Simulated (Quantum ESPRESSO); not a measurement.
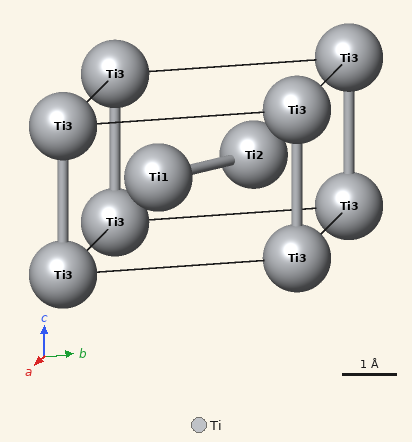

Fig. 1: The structure (ball-and-stick view of the cell of the calculation, seen slightly off an axis; atoms are numbered from 1 in the order of the input). An atom can appear more than once, as a periodic image.

**Electronic-structure run of Ti (part 1 of 2)**

System: Ti (P6/mmm, 3 atoms in the cell).
Method: Kohn-Sham DFT of a periodic cell, PBE, SSSP 1.3 efficiency PBE, no spin polarisation (Quantum ESPRESSO 7.5).

The structure derives from a Materials Project entry.

Log
```
This program is part of the open-source Quantum ESPRESSO suite
     for quantum simulation of materials; please cite
         "P. Giannozzi et al., J. Phys.:Condens. Matter 21 395502 (2009);
         "P. Giannozzi et al., J. Phys.:Condens. Matter 29 465901 (2017);
         "P. Giannozzi et al., J. Chem. Phys. 152 154105 (2020);
          URL
     in publications or presentations arising from this work. More details at

     Message from routine setup:
     using ibrav=0 with symmetry is DISCOURAGED, use correct ibrav instead

     G-vector sticks info
     --------------------
     sticks:   dense  smooth     PW     G-vecs:    dense   smooth      PW
     Sum        2245    1135    337                53591    19015    3073

     Using Slab Decomposition

     bravais-lattice index     =            0
     lattice parameter (alat)  =       8.0000  a.u.
     unit-cell volume          =     344.5643 (a.u.)^3
     number of atoms/cell      =            3
     number of atomic types    =            1
     number of electrons       =        36.00
     number of Kohn-Sham states=           26
     kinetic-energy cutoff     =      55.0000  Ry
     charge density cutoff     =     440.0000  Ry
     scf convergence threshold =      6.0E-10
     mixing beta               =       0.5000
     number of iterations used =            8  plain     mixing
     Exchange-correlation=  SLA  PW   PBX  PBC
                           (   1   4   3   4   0   0   0)

     celldm(1)=   8.000000  celldm(2)=   0.000000  celldm(3)=   0.000000
     celldm(4)=   0.000000  celldm(5)=   0.000000  celldm(6)=   0.000000

     crystal axes: (cart. coord. in units of alat)
               a(1) = (   1.078886   0.000000   0.000000 )
               a(2) = (  -0.539443   0.934343   0.000000 )
               a(3) = (   0.000000   0.000000   0.667603 )

     reciprocal axes: (cart. coord. in units 2 pi/alat)
               b(1) = (  0.926882  0.535136 -0.000000 )
               b(2) = (  0.000000  1.070271  0.000000 )
               b(3) = (  0.000000 -0.000000  1.497895 )

     PseudoPot. # 1 for Ti read from file:
     ti_pbe_v1.4.uspp.F.UPF
     Pseudo is Ultrasoft + core correction, Zval = 12.0
     Generated by new atomic code, or converted to UPF format
     Using radial grid of  851 points,  6 beta functions with:
                l(1) =   0
                l(2) =   0
                l(3) =   1
                l(4) =   1
                l(5) =   2
                l(6) =   2
     Q(r) pseudized with  6 coefficients,  rinner =    1.000   1.000   1.000
                                                       1.000   1.000

     atomic species   valence    mass     pseudopotential
     Ti               12.00    47.86700     Ti( 1.00)

     24 Sym. Ops., with inversion, found

   Cartesian axes

     site n.     atom                  positions (alat units)
         1        Ti     tau(   1) = (   0.5394430   0.3114475   0.3338017  )
         2        Ti     tau(   2) = (  -0.0000000   0.6228951   0.3338017  )
         3        Ti     tau(   3) = (   0.0000000   0.0000000   0.0000000  )

     number of k points=    40  Fermi-Dirac smearing, width (Ry)=  0.0037
                       cart. coord. in units 2pi/alat
        k(    1) = (   0.0000000   0.0000000   0.0000000), wk =   0.0045351
        k(    2) = (   0.0000000   0.0000000   0.1664328), wk =   0.0090703
        k(    3) = (   0.0000000   0.0000000   0.3328656), wk =   0.0090703
        k(    4) = (   0.0000000   0.0000000   0.4992984), wk =   0.0090703
        k(    5) = (   0.0000000   0.0000000   0.6657312), wk =   0.0090703
        k(    6) = (   0.0000000   0.1528959   0.0000000), wk =   0.0272109
        k(    7) = (   0.0000000   0.1528959   0.1664328), wk =   0.0544218
        k(    8) = (   0.0000000   0.1528959   0.3328656), wk =   0.0544218
        k(    9) = (   0.0000000   0.1528959   0.4992984), wk =   0.0544218
        k(   10) = (   0.0000000   0.1528959   0.6657312), wk =   0.0544218
        k(   11) = (   0.0000000   0.3057918   0.0000000), wk =   0.0272109
        k(   12) = (   0.0000000   0.3057918   0.1664328), wk =   0.0544218
        k(   13) = (   0.0000000   0.3057918   0.3328656), wk =   0.0544218
        k(   14) = (   0.0000000   0.3057918   0.4992984), wk =   0.0544218
        k(   15) = (   0.0000000   0.3057918   0.6657312), wk =   0.0544218
        k(   16) = (   0.0000000   0.4586877   0.0000000), wk =   0.0272109
        k(   17) = (   0.0000000   0.4586877   0.1664328), wk =   0.0544218
        k(   18) = (   0.0000000   0.4586877   0.3328656), wk =   0.0544218
        k(   19) = (   0.0000000   0.4586877   0.4992984), wk =   0.0544218
        k(   20) = (   0.0000000   0.4586877   0.6657312), wk =   0.0544218
        k(   21) = (   0.1324117   0.2293438   0.0000000), wk =   0.0272109
        k(   22) = (   0.1324117   0.2293438   0.1664328), wk =   0.0544218
        k(   23) = (   0.1324117   0.2293438   0.3328656), wk =   0.0544218
        k(   24) = (   0.1324117   0.2293438   0.4992984), wk =   0.0544218
        k(   25) = (   0.1324117   0.2293438   0.6657312), wk =   0.0544218
        k(   26) = (   0.1324117   0.3822397   0.0000000), wk =   0.0544218
        k(   27) = (   0.1324117   0.3822397   0.1664328), wk =   0.1088435
        k(   28) = (   0.1324117   0.3822397   0.3328656), wk =   0.1088435
        k(   29) = (   0.1324117   0.3822397   0.4992984), wk =   0.1088435
        k(   30) = (   0.1324117   0.3822397   0.6657312), wk =   0.1088435
        k(   31) = (   0.1324117   0.5351356   0.0000000), wk =   0.0272109
        k(   32) = (   0.1324117   0.5351356   0.1664328), wk =   0.0544218
        k(   33) = (   0.1324117   0.5351356   0.3328656), wk =   0.0544218
        k(   34) = (   0.1324117   0.5351356   0.4992984), wk =   0.0544218
        k(   35) = (   0.1324117   0.5351356   0.6657312), wk =   0.0544218
        k(   36) = (   0.2648234   0.4586877   0.0000000), wk =   0.0272109
        k(   37) = (   0.2648234   0.4586877   0.1664328), wk =   0.0544218
        k(   38) = (   0.2648234   0.4586877   0.3328656), wk =   0.0544218
        k(   39) = (   0.2648234   0.4586877   0.4992984), wk =   0.0544218
        k(   40) = (   0.2648234   0.4586877   0.6657312), wk =   0.0544218

     Dense  grid:    53591 G-vectors     FFT dimensions: (  60,  60,  36)

     Smooth grid:    19015 G-vectors     FFT dimensions: (  45,  45,  25)

     Check: negative core charge=   -0.000005

     Initial potential from superposition of free atoms

     starting charge      32.9999, renormalised to      36.0000

     negative rho (up, down):  3.824E-03 0.000E+00
     Starting wfcs are   30 randomized atomic wfcs

     Self-consistent Calculation

     iteration #  1     ecut=    55.00 Ry     beta= 0.50
     Davidson diagonalization with overlap
     ethr =  1.00E-02,  avg # of iterations =  3.9

     negative rho (up, down):  5.013E-03 0.000E+00

     total energy              =    -357.30018987 Ry
     estimated scf accuracy    <       1.86654942 Ry

     iteration #  2     ecut=    55.00 Ry     beta= 0.50
     Davidson diagonalization with overlap
     ethr =  5.18E-03,  avg # of iterations =  2.6

     negative rho (up, down):  3.071E-03 0.000E+00

     total energy              =    -357.66123444 Ry
     estimated scf accuracy    <       0.15808249 Ry

     iteration #  3     ecut=    55.00 Ry     beta= 0.50
     Davidson diagonalization with overlap
     ethr =  4.39E-04,  avg # of iterations =  5.7

     negative rho (up, down):  2.660E-03 0.000E+00

     total energy              =    -357.41283601 Ry
     estimated scf accuracy    <       6.22280115 Ry

     iteration #  4     ecut=    55.00 Ry     beta= 0.50
     Davidson diagonalization with overlap
     ethr =  4.39E-04,  avg # of iterations =  4.5

     negative rho (up, down):  1.648E-03 0.000E+00

     total energy              =    -357.75288453 Ry
     estimated scf accuracy    <       0.00596207 Ry

     iteration #  5     ecut=    55.00 Ry     beta= 0.50
     Davidson diagonalization with overlap
     ethr =  1.66E-05,  avg # of iterations =  4.8

     negative rho (up, down):  1.432E-03 0.000E+00

     total energy              =    -357.75383163 Ry
     estimated scf accuracy    <       0.00101994 Ry

     iteration #  6     ecut=    55.00 Ry     beta= 0.50
     Davidson diagonalization with overlap
     ethr =  2.83E-06,  avg # of iterations =  2.8

     negative rho (up, down):  1.414E-03 0.000E+00

     total energy              =    -357.75394685 Ry
     estimated scf accuracy    <       0.00006262 Ry

     iteration #  7     ecut=    55.00 Ry     beta= 0.50
     Davidson diagonalization with overlap
     ethr =  1.74E-07,  avg # of iterations =  4.2

     negative rho (up, down):  1.410E-03 0.000E+00

     total energy              =    -357.75395677 Ry
     estimated scf accuracy    <       0.00001795 Ry

     iteration #  8     ecut=    55.00 Ry     beta= 0.50
     Davidson diagonalization with overlap
     ethr =  4.99E-08,  avg # of iterations =  2.3

     negative rho (up, down):  1.410E-03 0.000E+00

     total energy              =    -357.75395889 Ry
     estimated scf accuracy    <       0.00000139 Ry

     iteration #  9     ecut=    55.00 Ry     beta= 0.50
     Davidson diagonalization with overlap
     ethr =  3.86E-09,  avg # of iterations =  4.2

     negative rho (up, down):  1.410E-03 0.000E+00

     total energy              =    -357.75395924 Ry
     estimated scf accuracy    <       0.00000001 Ry

     iteration # 10     ecut=    55.00 Ry     beta= 0.50
     Davidson diagonalization with overlap
     ethr =  2.79E-11,  avg # of iterations =  4.7

     negative rho (up, down):  1.410E-03 0.000E+00

     total energy              =    -357.75395925 Ry
     estimated scf accuracy    <          4.2E-09 Ry

     iteration # 11     ecut=    55.00 Ry     beta= 0.50
     Davidson diagonalization with overlap
     ethr =  1.18E-11,  avg # of iterations =  2.3

     negative rho (up, down):  1.410E-03 0.000E+00

     total energy              =    -357.75395925 Ry
     estimated scf accuracy    <          6.8E-10 Ry

     iteration # 12     ecut=    55.00 Ry     beta= 0.50
     Davidson diagonalization with overlap
     ethr =  1.90E-12,  avg # of iterations =  2.6

     negative rho (up, down):  1.410E-03 0.000E+00

     End of self-consistent calculation

          k = 0.0000 0.0000 0.0000 (  2359 PWs)   bands (ev):

   -43.2333 -42.9744 -42.8065 -19.5597 -19.5597 -19.4580 -19.4580 -19.1688
   -18.9675 -18.8846 -18.8529 -18.8529   7.5099  11.6519  12.8993  12.8993
    12.9903  12.9903  13.5913  14.3013  14.9129  14.9129  15.4385  15.4386
    15.5355  15.5355

          k = 0.0000 0.0000 0.1664 (  2377 PWs)   bands (ev):

   -43.2252 -42.9693 -42.8002 -19.5481 -19.5481 -19.4506 -19.4506 -19.2189
   -19.0285 -18.9354 -18.8538 -18.8538   7.7894  11.8649  12.7170  12.7170
    12.8588  12.8588  13.9584  14.5398  14.8338  14.8338  15.3910  15.3910
    15.7246  15.7246

          k = 0.0000 0.0000 0.3329 (  2365 PWs)   bands (ev):

   -43.2046 -42.9565 -42.7843 -19.5179 -19.5179 -19.4320 -19.4320 -19.3433
   -19.1820 -19.0627 -18.8567 -18.8567   8.5758  12.2787  12.2787  12.3374
    12.5438  12.5438  14.7883  14.7883  14.9861  15.2055  15.2055  15.2369
    16.0609  16.0609

          k = 0.0000 0.0000 0.4993 (  2370 PWs)   bands (ev):

   -43.1808 -42.9420 -42.7661 -19.4824 -19.4824 -19.4795 -19.4108 -19.4108
   -19.3564 -19.2051 -18.8612 -18.8612   9.7243  11.8233  11.8233  12.2114
    12.2114  12.5954  14.8219  14.8219  14.9148  14.9148  16.3111  16.3697
    16.3697  16.4252

          k = 0.0000 0.0000 0.6657 (  2400 PWs)   bands (ev):

   -43.1651 -42.9326 -42.7542 -19.5638 -19.4716 -19.4584 -19.4584 -19.3969
   -19.3969 -19.2968 -18.8649 -18.8649  10.9891  11.5479  11.5479  12.0064
    12.0064  12.1757  14.7029  14.7029  14.8632  14.8632  16.5583  16.5583
    17.1320  17.1320

          k = 0.0000 0.1529 0.0000 (  2363 PWs)   bands (ev):

   -43.2305 -42.9694 -42.8146 -19.6152 -19.5971 -19.4013 -19.3821 -19.1623
   -18.9687 -18.8931 -18.8901 -18.8532   7.7476  11.6423  12.3525  12.7600
    12.8197  13.3758  13.8056  14.3285  14.7503  15.0896  15.1034  15.1768
    15.9210  15.9726

          k = 0.0000 0.1529 0.1664 (  2368 PWs)   bands (ev):

   -43.2227 -42.9640 -42.8083 -19.6005 -19.5846 -19.3981 -19.3794 -19.2133
   -19.0304 -18.9411 -18.8883 -18.8531   8.0204  11.8695  12.3416  12.6599
    12.7150  13.1276  14.0546  14.5225  14.7181  14.9686  15.0796  15.1924
    16.0631  16.0779

          k = 0.0000 0.1529 0.3329 (  2366 PWs)   bands (ev):

   -43.2028 -42.9504 -42.7923 -19.5609 -19.5535 -19.3919 -19.3755 -19.3379
   -19.1774 -19.0690 -18.8825 -18.8533   8.7822  12.1640  12.3399  12.3812
    12.4424  12.6559  14.6985  14.7078  14.8664  14.9605  15.1358  15.3182
    16.2652  16.2838

          k = 0.0000 0.1529 0.4993 (  2379 PWs)   bands (ev):

   -43.1800 -42.9350 -42.7741 -19.5335 -19.5089 -19.4673 -19.3910 -19.3842
   -19.3204 -19.2120 -18.8785 -18.8540   9.8720  11.8603  11.8968  12.0897
    12.2913  12.7558  14.6933  14.7078  14.7947  14.8737  16.2056  16.3007
    16.4553  16.5479

          k = 0.0000 0.1529 0.6657 (  2377 PWs)   bands (ev):

   -43.1650 -42.9250 -42.7621 -19.5762 -19.5326 -19.4638 -19.4011 -19.3967
   -19.3667 -19.3037 -18.8766 -18.8548  10.9888  11.6066  11.6115  11.9056
    12.0853  12.4738  14.5715  14.7435  14.8095  14.8348  16.5544  16.6063
    16.7494  17.0665

          k = 0.0000 0.3058 0.0000 (  2364 PWs)   bands (ev):

   -43.2244 -42.9542 -42.8365 -19.6841 -19.5979 -19.3298 -19.3004 -19.1470
   -18.9778 -18.9700 -18.9045 -18.8539   8.4226  11.3109  11.6688  12.6386
    12.8366  13.8050  13.9465  14.2806  14.3692  14.8223  15.1328  15.5335
    16.3459  16.4293

          k = 0.0000 0.3058 0.1664 (  2376 PWs)   bands (ev):

   -43.2173 -42.9482 -42.8301 -19.6662 -19.5882 -19.3323 -19.3072 -19.1984
   -19.0285 -18.9623 -18.9562 -18.8515   8.6762  11.5166  11.7885  12.6303
    12.7836  13.5457  14.0001  14.3505  14.3949  14.7577  15.0841  15.4886
    16.4368  16.5246

          k = 0.0000 0.3058 0.3329 (  2372 PWs)   bands (ev):

   -43.1991 -42.9330 -42.8140 -19.6170 -19.5686 -19.3646 -19.3423 -19.2862
   -19.1492 -19.0851 -18.9447 -18.8453   9.3648  11.9068  11.9169  12.5573
    12.7329  12.8799  14.2619  14.4437  14.6181  14.6543  15.2808  15.5364
    16.3854  16.5833

          k = 0.0000 0.3058 0.4993 (  2371 PWs)   bands (ev):

   -43.1783 -42.9156 -42.7956 -19.5725 -19.5484 -19.4933 -19.3663 -19.3288
   -19.2506 -19.2240 -18.9279 -18.8382  10.2769  11.7318  12.0925  12.1211
    12.4804  13.0075  14.3011  14.3587  14.6490  14.8353  15.9252  16.2394
    16.5230  16.6113

          k = 0.0000 0.3058 0.6657 (  2370 PWs)   bands (ev):

   -43.1647 -42.9042 -42.7835 -19.6113 -19.5793 -19.4775 -19.4081 -19.3491
   -19.3091 -19.2866 -18.9175 -18.8334  11.0635  11.4723  11.7727  12.2284
    12.2748  12.9085  14.2730  14.5420  14.7085  14.8341  16.1943  16.6160
    16.6584  16.9059

          k = 0.0000 0.4587 0.0000 (  2378 PWs)   bands (ev):

   -43.2198 -42.9341 -42.8618 -19.7237 -19.5463 -19.3157 -19.2881 -19.1340
   -19.0168 -18.9682 -18.9197 -18.8546   9.4204  10.5517  11.0432  12.9969
    13.1065  13.4719  13.7851  14.1725  14.6242  14.6727  15.3718  15.8809
    16.1104  16.7079
```

Time and hardware: the PBE band structure behind this (3 atoms in its input) took 2.2 min (wall time) on one thread of Arm Neoverse V1. The host was shared with other jobs, which can slow a run.
